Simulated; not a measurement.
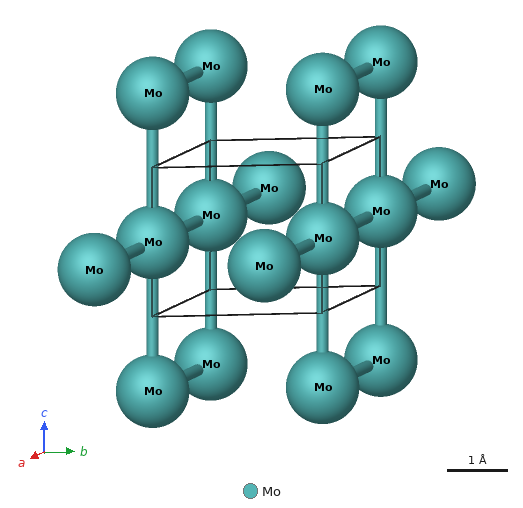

Shown here is a ball-and-stick view of the crystal, taken slightly off an axis. The parallelepiped is the simulation cell. Neighbours across the faces are drawn wherever a bond reaches them.

The input file of the run:
```yaml
crystal:
  lattice:
    - [2.7355103972, 0.0, 0.0]
    - [-1.3677551986, 2.5466981085, 0.0]
    - [0.0, 0.0, 2.5551807]
  atoms:
    - { symbol: Mo, position: [0.0, 0.0, 0.5] }
basis:
  ecutwfc: 420
kpoints:
  mp_grid: { grid: [18, 18, 18] }
hamiltonian:
  xc: pbesol
scf:
  occupations: { method: gaussian, width: 0.15 }
output:
  forces: true
  stress: true
  eigenvalues: true
```
Run as:
```sh
dft run input.yaml --threads 1 --pin off --max-ram 2560MiB --backend cpu --events-out ev --progress --plain --runs-dir out
```

Run with DFT PBEsol, scalar-relativistic, plane waves, PAW and these settings: E_cut = 420 eV, an 18×18×18 k-point mesh, Gaussian smearing of 0.15 eV, no spin polarisation.

Question: Metal or not?

Answer: No gap: in this calculation bands cross the Fermi level.

Question: Which way would the volume go on relaxing?

Answer: The computed pressure is -16.5 GPa (stretched: it would shrink). The stress isn't hydrostatic: its largest component is 19.0 GPa in size.

Origin of the cell: a structure listed in the Materials Project. The cell was then strained or its atoms displaced on purpose. It was the input of a calculation with the program.

At this level of theory the cell isn't at rest (stretched, at -16 GPa), so its distances can differ from those at equilibrium, the more so the softer the solid.

The PBEsol single point behind this took 11 s on one thread of Arm Neoverse V1, with a peak memory of 0.44 GiB. The host was shared, and the program was a development build.
